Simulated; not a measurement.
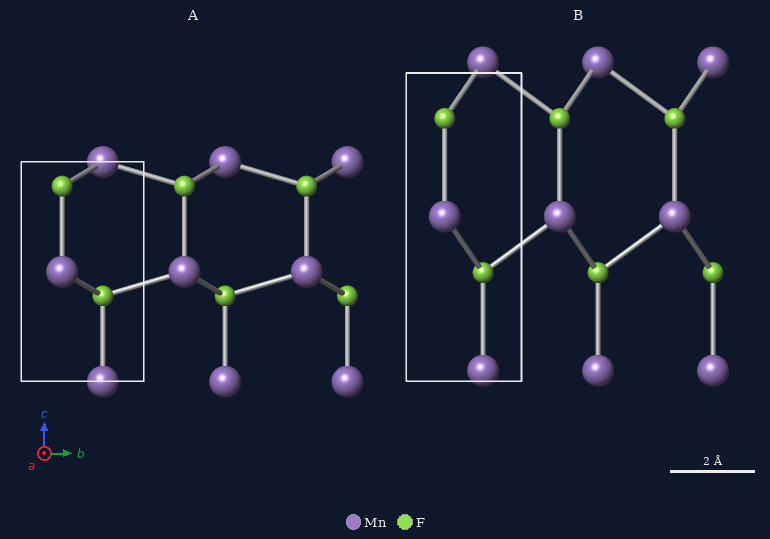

Two geometries of a crystal of MnF (a generated structure, set up in P6_3mc) (coarse preliminary run), drawn at one scale. One is the start of a relaxation, the other its converged end. The picture is a ball-and-stick view of the cell of the calculation, repeated 1 × 3 × 1 with one cell outlined, seen along the a axis.

Level of theory: DFT r2SCAN+U, scalar-relativistic, plane waves, PAW. Set-up: plane-wave cutoff 500 eV; k-point mesh 6 × 6 × 4; occupations gaussian; smearing width 0.1 eV; U Mn 3.9 eV; collinear spin; cell and atoms relaxed; force threshold 0.05 eV/Å; at most 60 steps.

Q: Which of the two is the end point?

A: Structure B is the relaxed one. Case: O → F on all its sites, cell and atoms relaxed. The energy falls by 394 meV per atom in 13 accepted moves (16 points after the start). The largest force component goes from 0.048 to 0.0078 eV/Å. Pressure: 28.46 GPa at the start and 0.16 GPa at the end. The SCF was repeated 3 times at an unchanged geometry on a basis and grid sized afresh for the cell, which shifted the energy by 6.9 meV per atom at most. The largest moves relative to the cell, 0.26 Å, are those of Mn and F atoms. Largest moves by element: F 0.26 Å, Mn 0.26 Å. The volume changes by +24.2 %, with a = b 3.365 → 3.166 Å (−5.9 %), c 5.235 → 7.349 Å (+40.4 %). Among the contacts that change: F–Mn 2.042 → 2.337 Å, F–Mn 2.026 → 2.265 Å. Among the angles between lasting bonds that change: Mn–F–Mn 112.3° → 88.7°, F–Mn–F 112.3° → 88.7°, F–Mn–F 106.5° → 126.2°. The space group stays P6_3mc (No. 186).

A run of the r2SCAN+U cell relaxation behind this (4 atoms in its input) took 1.8 min (wall time) on one thread of AMD EPYC 9R45 (Zen 5), with a peak memory of 0.61 GiB. Launch command: `dft run input.yaml --threads 1 --pin off --max-ram 2560MiB --backend cpu --events-out ev --progress --plain --runs-dir out`. The host was shared with other jobs. The program was a development build.
